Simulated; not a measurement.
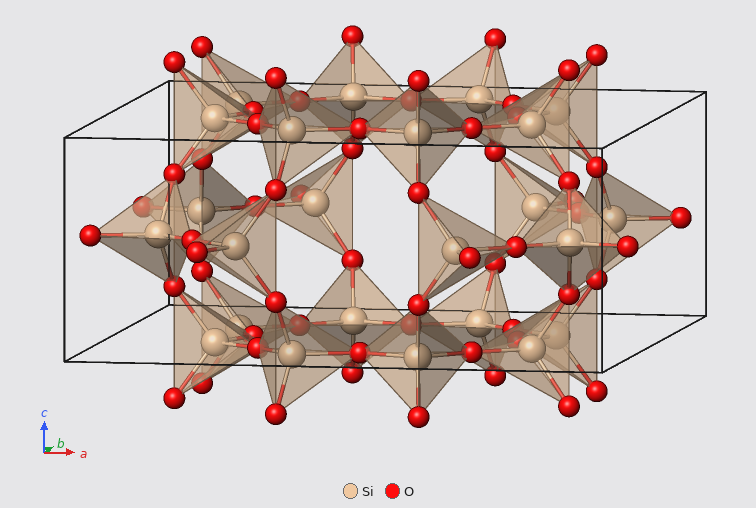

Polyhedral representation of a periodic structure, projected slightly off an axis. The lines enclose the conventional unit cell; boundary atoms appear with their images. Some atoms of the next cells are drawn as well.

The composition is SiO₂.

### How many neighbours does Si have, and of what kind?

Four O in a tetrahedral arrangement.

### How many neighbours does O have, and of what kind?

Two Si.

### What kind of network do the bonds form?

The bonds build a three-dimensional framework.

### What are the polyhedra, and do they share corners, edges or faces?

The polyhedra are SiO4 tetrahedra; they share corners.

Origin of the cell: a structure listed in the Materials Project. It was relaxed at fixed volume with the program, DFT LDA, scalar-relativistic, plane waves, PAW.

The LDA fixed-volume relaxation behind this (24 atoms in its input) took 4 min on 4 threads of Intel Xeon at 2.7 GHz, with a peak memory of 1.6 GiB. The host was shared, so the time is rough. The program was a development build.
